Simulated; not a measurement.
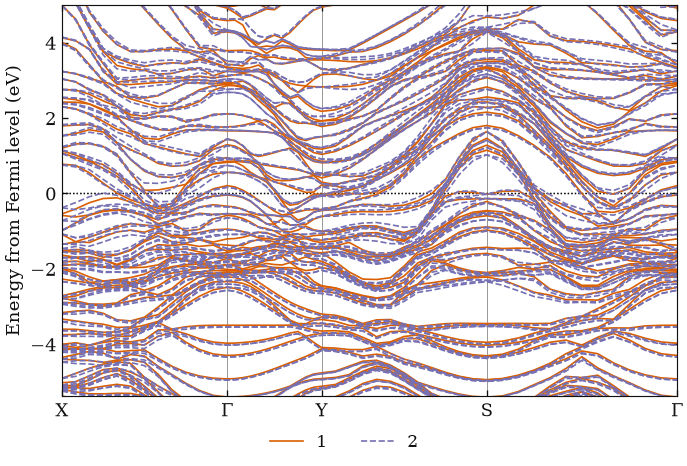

Band structures of a (010) slab cut from Re3Ru (Imm2), of composition Re7Ru3 (not the bulk's), ended by ReRu planes, 10 atoms in the cell, by two methods on the same cell. Each is counted from its own Fermi level.

> Which curve is which? The methods: PBEsol, PBEsol+SOC.

1 is PBEsol; 2 is PBEsol+SOC. PBEsol gives a metal and PBEsol+SOC gives a metal. Spin-orbit coupling splits levels that are degenerate without it.

Settings. PBEsol: DFT PBEsol, scalar-relativistic, plane waves, PAW, no spin polarisation, 13×7×1 k mesh, 420 eV cutoff. PBEsol+SOC: DFT PBEsol, spin-orbit coupling, plane waves, PAW, 13×7×1 k mesh, 420 eV cutoff, Gaussian smearing of 0.1 eV.

Of two timed runs behind this (inputs of 10 atoms), the shorter needed 1.7 min of wall time and the longer 16 min, on 4 threads of Arm Neoverse V2. The hosts were shared, and the program was a development build.
